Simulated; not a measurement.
# GaGeTe: 7 runs along one coordinate

System: GaGeTe (6 atoms in the cell).
Method: Kohn-Sham DFT of a periodic cell, PBEsol, all-electron LAPW, scalar-relativistic, no spin polarisation.

The 7 runs differ only in the geometry, by an even scaling of the cell at fixed fractional positions. The structure derives from a Materials Project entry.

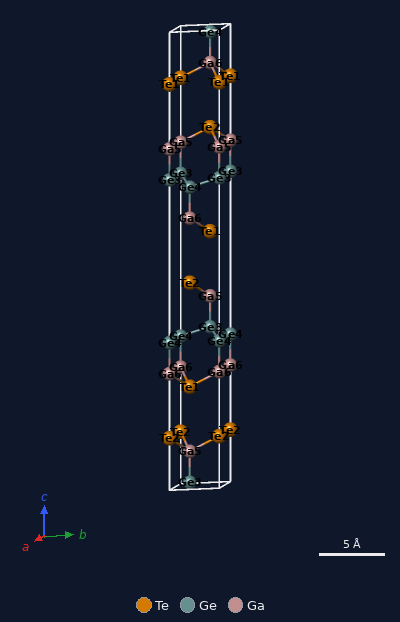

Figure 1. The structure of run 4 (ball-and-stick view of the cell 3 times as large as that of the calculation, set on its symmetry axes, seen slightly off an axis; atoms are numbered from 1 in the order of the input).

**Input of run 4**
```yaml
crystal:
  lattice:
    - [2.0360825463, 1.1755328062, 12.0049082522]
    - [-2.0360825463, 1.1755328062, 12.0049082522]
    - [0.0, -2.3510656124, 12.0049082522]
  atoms:
    - { symbol: Te, position: [0.88636525, 0.88636525, 0.88636525] }
    - { symbol: Te, position: [0.11363475, 0.11363475, 0.11363475] }
    - { symbol: Ge, position: [0.67776313, 0.67776313, 0.67776313] }
    - { symbol: Ge, position: [0.32223687, 0.32223687, 0.32223687] }
    - { symbol: Ga, position: [0.74540703, 0.74540703, 0.74540703] }
    - { symbol: Ga, position: [0.25459297, 0.25459297, 0.25459297] }
kpoints:
  mp_grid: { grid: [8, 8, 8] }
scf:
  occupations: { method: fermi_dirac, width: 0.05 }
hamiltonian:
  xc: pbesol
  pseudopotentials: { kind: all_electron, lapw: { basis_error: 0.001 } }
output:
  forces: true
  stress: true
  eigenvalues: true
```

Command:
```bash
dft run input.yaml --threads 4 --pin off --max-ram 12288MiB --backend cpu --events-out ev --progress --plain --runs-dir out
```

Run 3 differs from it as follows:
```diff
-    - [2.0360825463, 1.1755328062, 12.0049082522]
-    - [-2.0360825463, 1.1755328062, 12.0049082522]
-    - [0.0, -2.3510656124, 12.0049082522]
+    - [2.022417151, 1.1676430866, 11.9243359705]
+    - [-2.022417151, 1.1676430866, 11.9243359705]
+    - [0.0, -2.3352861731, 11.9243359705]
```

**Results, with one run withheld**

| run | volume per atom (Å³) | free energy per atom, from the lowest run given (meV) | pressure (GPa) | gap on the mesh (eV) |
| --- | --- | --- | --- | --- |
| 1 | 27.010 | 11.24 | 2.87 | 0.49 |
| 2 | 27.584 | 3.31 | 1.59 | 0.40 |
| 3 | 28.159 | ? | ? | ? |
| 4 | 28.734 | 0.00 | −0.58 | 0.22 |
| 5 | 29.308 | 3.74 | −1.48 | 0.14 |
| 6 | 29.883 | 10.54 | −2.29 | 0.07 |
| 7 | 30.458 | 20.06 | −3.00 | 0.00 |

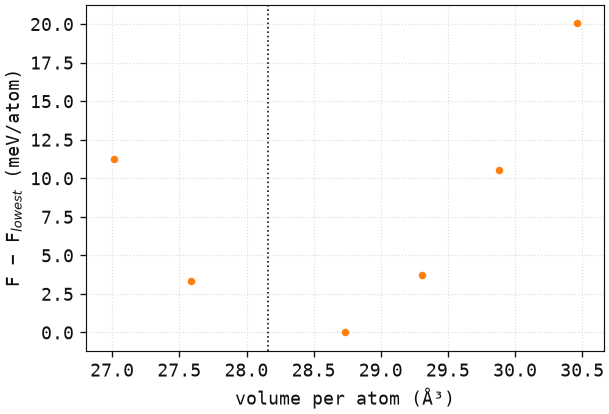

Figure 2. Free energy per atom of the runs given; the dotted line marks run 3.

Fit the runs given and predict run 3.

A cubic polynomial in V^(−2/3) (the Birch–Murnaghan form), fitted to the 6 runs given, misses them by at most 0.01 meV per atom. With x = V^(−2/3) − 0.10647 Å⁻², it reads F = 0.20333 − 1681.1 x + 8.6758e+05 x² + 3.3342e+06 x³ (meV per atom). At run 3 it gives −0.28 meV per atom, and the run itself gives −0.28. The slope of the fit gives a pressure −dF/dV of 0.44 GPa there, and the run prints 0.44 GPa. The fit has its minimum at 28.398 Å³ per atom, where V d²F/dV² gives 50.8 GPa. Cell shape and fractional positions are held, so this is the stiffness under even scaling; the relaxed bulk modulus wasn't computed and can be far lower in a crystal of layers, chains or molecules like this one. The gap on the mesh goes, without turning, from 0.49 eV in run 1 to 0.00 eV in run 7; run 3 has 0.31 eV. These are gaps of this functional on this mesh, which can miss the band edges; they aren't the measured gap.

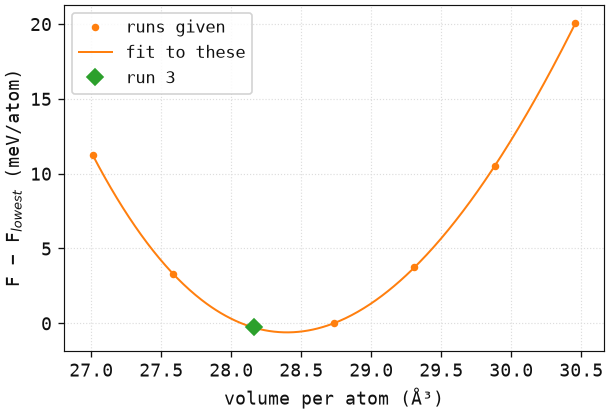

Figure 3. The fit and the withheld run.

**Output, shortened to warnings, some set-up lines, iterations and results (run 3)**
```
Basis set: ecut = 329.05472934382254 eV, 2243 PW (Γ), FFT grids on a1−a3, a2−a3, a3, exchange–correlation at level 2
Symmetry: 12 space group operations
k-points: 65 of 512
Initial density: superposition of atomic densities (chi_scale 0.1, normalization cell, long waves kept (reshape's long-wave potential 0.50 eV rms))
[...]
SCF iter   1: F=—  HF=-589483.300092 eV  |F-HF|=—  |Δ(HF+E_count)|=         —  Δρ=2.31e-2  dr2=1.62e0  ethr=1.21e-3  ⟨swp⟩=2.0  Hψ=33487  notcnv=0
SCF iter   2: F=—  HF=-589482.989879 eV  |F-HF|=—  |Δ(HF+E_count)|=   3.10e-1  Δρ=1.29e-2  dr2=3.80e-1  ethr=1.21e-3  ⟨swp⟩=3.0  Hψ=15879  notcnv=0
SCF iter   3: F=—  HF=-589482.922004 eV  |F-HF|=—  |Δ(HF+E_count)|=   6.79e-2  Δρ=6.70e-3  dr2=1.21e-1  ethr=2.84e-4  ⟨swp⟩=2.2  Hψ=15522  notcnv=0
SCF iter   4: F=—  HF=-589482.900921 eV  |F-HF|=—  |Δ(HF+E_count)|=         —  Δρ=9.97e-4  dr2=4.34e-3  ethr=3.25e-6  ⟨swp⟩=2.0  Hψ=26173  notcnv=0
SCF iter   5: F=—  HF=-589482.901329 eV  |F-HF|=—  |Δ(HF+E_count)|=   4.08e-4  Δρ=4.24e-4  dr2=6.06e-4  ethr=3.24e-6  ⟨swp⟩=2.9  Hψ=14701  notcnv=0
SCF iter   6: F=—  HF=-589482.900551 eV  |F-HF|=—  |Δ(HF+E_count)|=   7.77e-4  Δρ=2.81e-4  dr2=1.59e-4  ethr=4.52e-7  ⟨swp⟩=2.8  Hψ=14715  notcnv=0
SCF iter   7: F=—  HF=-589482.900746 eV  |F-HF|=—  |Δ(HF+E_count)|=   1.94e-4  Δρ=8.72e-5  dr2=3.05e-5  ethr=1.18e-7  ⟨swp⟩=3.0  Hψ=15341  notcnv=0
SCF iter   8: F=—  HF=-589482.900755 eV  |F-HF|=—  |Δ(HF+E_count)|=   8.96e-6  Δρ=3.37e-5  dr2=3.82e-6  ethr=2.28e-8  ⟨swp⟩=3.0  Hψ=15106  notcnv=0
SCF iter   9: F=—  HF=-589482.900757 eV  |F-HF|=—  |Δ(HF+E_count)|=   2.87e-6  Δρ=1.44e-5  dr2=5.22e-7  ethr=2.85e-9  ⟨swp⟩=3.0  Hψ=15215  notcnv=0
SCF iter  10: F=-589482.900759 eV  HF=-589482.900759 eV  |F-HF|=1.25e-7  |Δ(HF+E_count)|=   1.34e-6  Δρ=4.17e-6  dr2=5.56e-8  ethr=3.90e-10  ⟨swp⟩=3.0  Hψ=15462  notcnv=0
SCF 1 converged in 10 iterations: F = -589482.900759 eV  dr2 = 5.56e-8
SCF converged after 10 iterations
Free energy (F): -589482.900759 eV
Harris-Foulkes:  -589482.900759 eV  (|F-HF|=1.25e-7)
Internal energy: -589482.900633 eV  (E = F + TS)
E sigma→0 (E₀):  -589482.900696 eV
Entropy (-TS):   -0.000125 eV (-0.021 meV/atom)
Fermi energy:    9.232719 eV
--- Per-component energies (eV) ---
  E_band       = -6099.875577
  E_kinetic    = 614635.994442
  E_xc         = -17717.597651
  E_electrostatic = -1186401.297424  (all electrons and nuclei)
  E_smearing   = -0.000125  (= −TS)
  E_closure    = 0.000000  (closes the sum)
  E_atoms      = -589458.116289  (free atoms, spherical and without spin; not in F)
  Σ components = -589482.900759   (vs F -589482.900759, Δ=0.00e0)
  Basis errors (estimates in eV, not in F): energy 4.6e-4 per atom: plane waves 4.2e-4 (2.5e-4 summed), levels above the bands 4.6e-66, relativity 1.1e-8, radial functions 4.1e-5, core shells 1.4e-7; eigenvalues (radial functions only) 1.9e-6; not estimated: angular momenta, meshes, grids; target …
--- Forces (eV/Å), atoms counted from 1 ---
  atom   1  Te     0.00000000    -0.00000000    -0.16399347
  atom   2  Te     0.00000000     0.00000000     0.16399347
  atom   3  Ge     0.00000000    -0.00000000    -0.02553434
  atom   4  Ge     0.00000000     0.00000000     0.02553434
  atom   5  Ga     0.00000000    -0.00000000    -0.03472658
  atom   6  Ga     0.00000000     0.00000000     0.03472658
  max |Σ_I F_I| component: 6.94e-18 eV/Å
--- Stress (GPa, compression-positive) ---
        0.380182       0.000000       0.000000
        0.000000       0.380182       0.000000
        0.000000       0.000000       0.569109
  P = ⅓ Tr σ = 0.4432 GPa (4.432 kbar)
```

Cost: 7 timed runs behind this (PBEsol single point; inputs of 6 atoms) took 51 to 61 s of wall time each (median 53 s), on 4 threads of Intel Xeon Platinum 8375C (Ice Lake). The hosts were shared with other jobs. The program was a development build.
